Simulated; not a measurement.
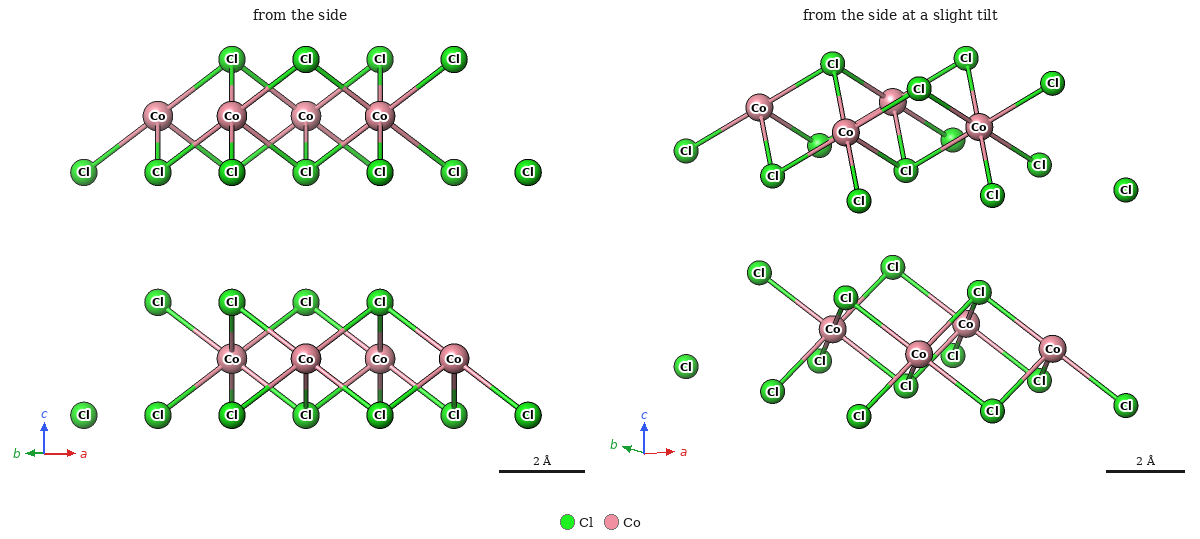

A ball-and-stick picture of a periodic slab, seen from the side and from the side at a slight tilt. The surface normal points up in side views; the vacuum is left out. 2×2 cells are drawn in the plane, with atoms at the edges repeated.

The cell holds 2 Co, 4 Cl.

> Which species face the vacuum on either side?

The top face ends in Cl, the bottom face in Cl. The two faces are alike.

> What is the slab's thickness, atom centre to atom centre?

About 8 Å from the lowest to the highest atom.

> State the number of planes and their content from above.

Six planes: Cl / Co / Cl / Cl / Co / Cl.

Origin of the cell: a structure based on an entry of the Crystallography Open Database, from which a slab or single sheet was cut. The atoms were relaxed in a fixed cell with DFT PBE+D3(BJ), scalar-relativistic, plane waves, PAW.

The PBE+D3(BJ) relaxation behind this (6 atoms in its input) took 67 s of wall time on 4 threads (processor not recorded). The program was a development build.
